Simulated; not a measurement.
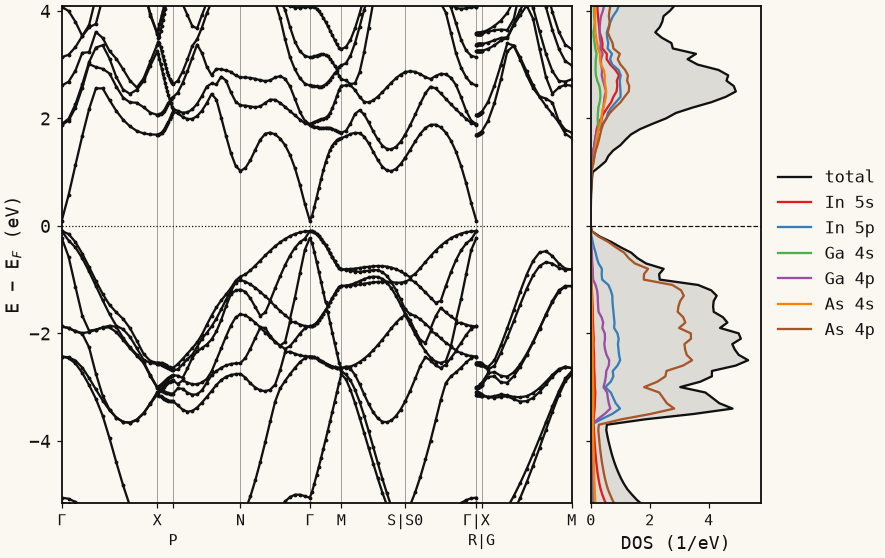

Band structure and density of states. Energies are counted from the Fermi level. The partial curves are projected on Löwdin-orthogonalised atomic shells.

This input was run:

```
crystal:
  lattice:
    - [-2.1032315677, 2.1032315677, 8.9909967011]
    - [2.1032315677, -2.1032315677, 8.9909967011]
    - [2.1032315677, 2.1032315677, -8.9909967011]
  atoms:
    - { symbol: In, position: [0.3372191528, 0.3372191528, 0.0] }
    - { symbol: In, position: [0.6627808472, 0.6627808472, 0.0] }
    - { symbol: Ga, position: [0.0, 0.0, 0.0] }
    - { symbol: As, position: [0.25, 0.75, 0.5] }
    - { symbol: As, position: [0.5749206184, 0.0749206184, 0.5] }
    - { symbol: As, position: [0.9250793816, 0.4250793816, 0.5] }
basis:
  ecutwfc: 500
kpoints:
  mp_grid: { grid: [12, 12, 12] }
  band_path:
    path:
      - [[0.0, 0.0, 0.0], [0.0, 0.0, 0.5], [0.25, 0.25, 0.25], [0.0, 0.5, 0.0], [0.0, 0.0, 0.0], [0.5, 0.5, -0.5], [0.26368039, 0.73631961, -0.26368039]]
      - [[-0.26368039, 0.26368039, 0.26368039], [0.0, 0.0, 0.0]]
      - [[0.0, 0.0, 0.5], [-0.02736078, 0.02736078, 0.5]]
      - [[0.5, 0.5, -0.02736078], [0.5, 0.5, -0.5]]
    npoints: 14
hamiltonian:
  xc: r2scan
scf:
  occupations: { method: gaussian, width: 0.01 }
  n_extra_bands: 15
output:
  forces: true
  stress: true
  eigenvalues: true
  populations: true
  dos: { projected: true, de: 0.02, nscf_kmesh: { grid: [18, 18, 18] } }
  bader: true
  write_density: true
  write_potential: true
  elf: true
  volumetric_format: npy
```

Run as:
```bash
dft run input.yaml --threads 1 --pin off --max-ram 2560MiB --backend cpu --events-out ev --progress --plain --runs-dir out
```

What does the band structure say about the gap?

A semiconductor. The gap along this path is 0.20 eV and direct: both edges lie at Γ.

How much do the top valence band and the lowest conduction band disperse along the path?

The top valence band spans 2.5 eV and the lowest conduction band 3.3 eV.

Time and hardware: the r2SCAN single point behind this (6 atoms in its input) needed 7.9 min of wall time on one thread of Intel Xeon 6975P-C (Granite Rapids), with a peak memory of 2 GiB. The host was shared, so the time is rough. The program was a development build.
